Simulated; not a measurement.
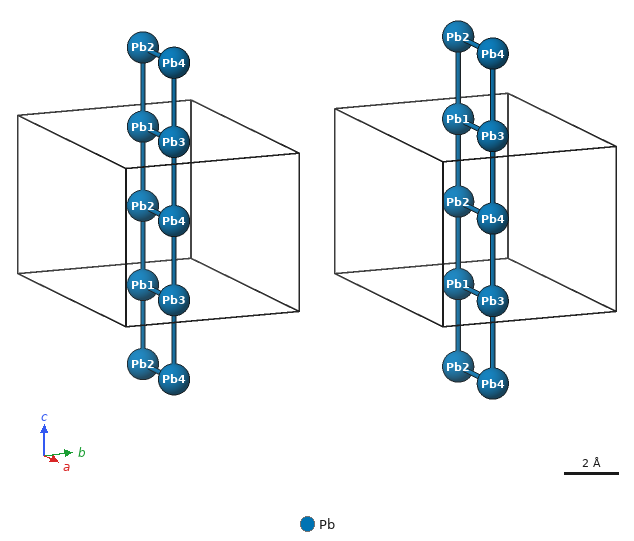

Two geometries of a wire of composition Pb, drawn at one scale. One is the start of a relaxation, the other its converged end. The picture is a ball-and-stick view of the cell of the calculation, with the vacuum cut short, seen slightly off an axis.

Theory: DFT PBEsol, scalar-relativistic, plane waves, PAW. Settings: plane-wave cutoff 420 eV; k-point mesh 1 × 1 × 11; occupations gaussian; smearing width 0.05 eV; collinear spin; cell relaxed at fixed a, b, alpha, beta, gamma; force threshold 0.01 eV/Å; at most 45 steps.

Which one is relaxed?

The left one is the relaxed one. Case: ladder chain of atoms. The largest moves relative to the structure's centre, 0.17 Å, are those of Pb1, Pb2, Pb3 and Pb4. Along the periodic axis the drawn cell goes c 6.280 → 6.024 Å (−4.1 %). Some distances before and after: Pb1–Pb3 3.297 → 2.961 Å, Pb1–Pb2 3.140 → 3.012 Å. Over 4 accepted moves (5 points after the start) the energy falls by 0.442 eV per cell of the calculation. The largest force component goes from 0.74 to 0.0031 eV/Å. The SCF was repeated once at an unchanged geometry on a basis and grid sized afresh for the cell, which shifted the energy by 0.5 meV per cell of the calculation at most. The program noted that the starting moments weren't kept.

Limits of the set-up: the k-point mesh may be coarse for a cell with partly filled bands.

Timing: the PBEsol cell relaxation behind this (4 atoms in its input) took 1.7 min of wall time on 2 threads of Arm Neoverse V2, with a peak memory of 0.97 GiB. Command: `dft run input.yaml --threads 2 --pin off --max-ram 5120MiB --backend cpu --events-out ev --progress --plain --runs-dir out`. The host was shared, and the program was a development build.
